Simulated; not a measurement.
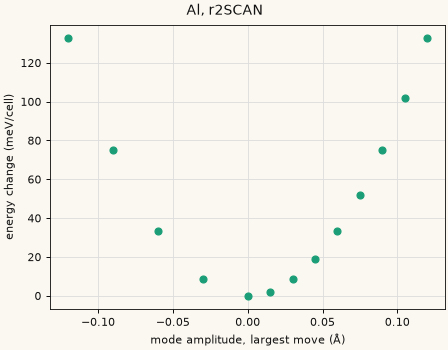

The figure shows the energy change against mode amplitude for Al, space group Im-3m (No. 229).

Starting cell:
```xyz
2
Lattice="0.0000 -3.1887 0.0000 -3.1887 0.0000 0.0000 0.0000 0.0000 -3.1887" Properties=species:S:1:pos:R:3 pbc="T T T"
Al   -1.5944   -1.5944   -1.5944
Al    0.0000    0.0000    0.0000
```

Displacement pattern for amplitude 1 (x, y, z for each atom, in the order of the cell):
```json
{"atom": "Al1", "x": "0.00", "y": "0.00", "z": "1.00"}
{"atom": "Al2", "x": "0.00", "y": "0.00", "z": "-1.00"}
```

How it was computed, with an electronic-structure code: a normal mode of the cell frozen into a crystal at growing amplitude, by plane-wave density functional theory with PAW datasets, free energies less that of the undisturbed cell, pressure positive in compression; scalar-relativistic. Level: r2SCAN, no spin polarisation.

wave cutoff 500 eV; k mesh 18×18×18; occupations Gaussian; smearing width 0.15 eV; k shift (0, 0, 0) (mesh steps); start relaxed.

The points at mode amplitude −0.09, −0.03, 0.06 and 0.12 follow from computed ones by symmetry.

From this curve and the settings, what does the calculation give for the force along the mode and pressure at the same points?

The force along the mode falls from 2.19 eV/Å at mode amplitude −0.120 Å to −2.19 eV/Å at 0.120 Å, and changes sign near 0.000 Å. The pressure goes from 1.834 GPa at mode amplitude −0.120 Å to 1.834 GPa at 0.120 Å, not monotonically, with a low of −0.075 GPa at 0.000 Å.

| mode amplitude, largest move (Å) | force along the mode (eV/Å) | pressure (GPa) |
| --- | --- | --- |
| −0.120 | 2.19 | 1.834 |
| −0.090 | 1.65 | 0.999 |
| −0.060 | 1.11 | 0.397 |
| −0.030 | 0.56 | 0.042 |
| 0.000 | 0.00 | −0.075 |
| 0.015 | −0.28 | −0.046 |
| 0.030 | −0.56 | 0.042 |
| 0.045 | −0.83 | 0.188 |
| 0.060 | −1.11 | 0.397 |
| 0.075 | −1.38 | 0.668 |
| 0.090 | −1.65 | 0.999 |
| 0.105 | −1.92 | 1.388 |
| 0.120 | −2.19 | 1.834 |

Run times: 9 of the runs behind this (r2SCAN single point; inputs of 2 atoms) needed 9.5 to 21 s of wall time each (median 16 s), on 2 threads of Intel Xeon at 2.5 GHz (Skylake/Cascade Lake). Launch command: `dft run input.yaml --threads 2 --pin off --max-ram 5120MiB --backend cpu --events-out ev --progress --plain --runs-dir out`. The hosts were shared, so the times are rough. The program was a development build.
